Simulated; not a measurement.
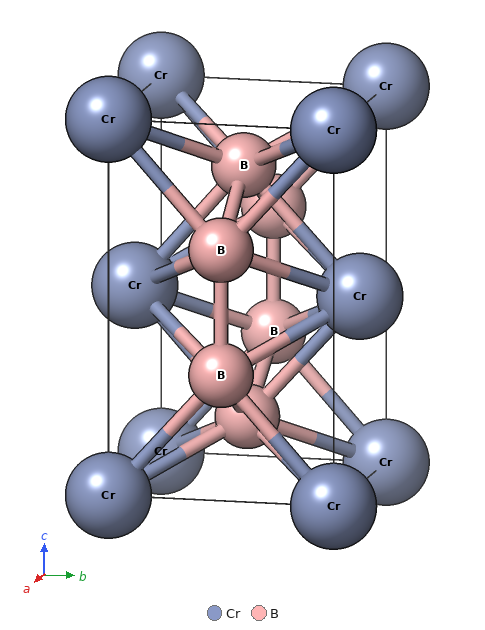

An orthographic ball-and-stick view of the structure, slightly off an axis. The unit cell is outlined; an atom on or near a face, edge or corner is repeated at each equivalent position. Cell: a = 2.98 Å, b = 3.08 Å, c = 5.11 Å, α = 90.00°, β = 90.00°, γ = 90.00°.

It derives from a structure as deposited in the Crystallography Open Database. The cell was then strained or its atoms displaced on purpose. A calculation with the program used it as input.

State composition, symmetry and coordination.

Answer. It has the composition CrB₂. Strictly the space group is Pm (No. 6, within 0.01 Å). It is a distorted form of a primitive hexagonal structure, space group P6/mmm (No. 191) within 0.25 Å: AlB₂ type. Counting shared atoms by their share gives 2 Cr, 4 B, or 6 atoms. Each Cr atom is coordinated by twelve B at about 2.3 Å. B bonds to six Cr and three B (about 2.3 Å to Cr, 1.7 Å to B). Some metal-metal contacts may not be counted. The bonds build a three-dimensional framework.

Method: DFT r2SCAN, scalar-relativistic, plane waves, PAW; E_cut = 500 eV, k-points about 0.18 Å⁻¹ apart, Gaussian smearing of 0.05 eV, collinear spins.

Which atoms carry magnetic moments in this run, and how do they order?

Answer. The state reached is antiferromagnetic. Sizes: Cr 1.9 μB; net moment 0.0 μB in the run's cell of 6 atoms.

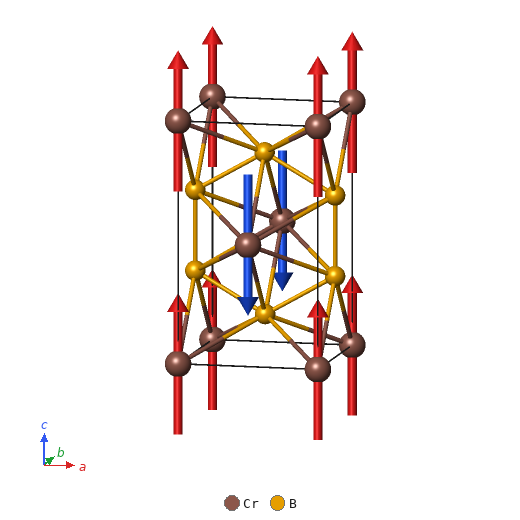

Site moments above 0.25 μB as arrows, small induced ones on non-metal atoms left out (red along the largest or up, blue against, purple across). The run's cell of 6 atoms is drawn in a reduced setting, so axes and origin can differ from the first picture.

Metal or not?

Answer. No gap: in this calculation bands cross the Fermi level.

Is the structure relaxed at this level of theory?

Answer. No. The largest force is 0.43 eV/Å, on B. The pressure is 0.0 GPa, close to zero.

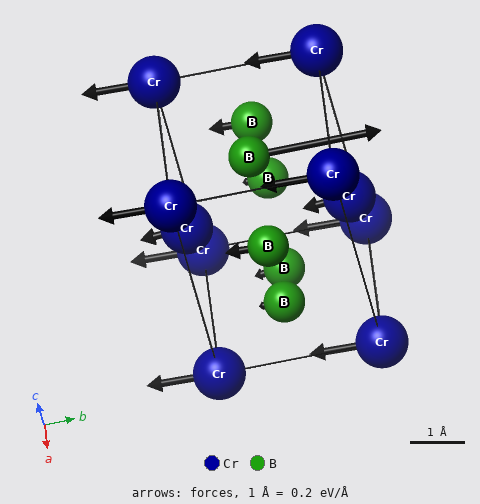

The forces as arrows. The run's cell of 6 atoms is drawn in a reduced setting, so axes and origin can differ from the first picture.

The r2SCAN single point behind this (6 atoms in its input) needed 86 s of wall time on 4 threads of Arm Neoverse V1, with a peak memory of 1.2 GiB. Launch command: `dft run input.yaml --threads 4 --pin off --max-ram 7168MiB --backend cpu --events-out ev --progress --plain --runs-dir out`. The host was shared with other jobs. The program was a development build.
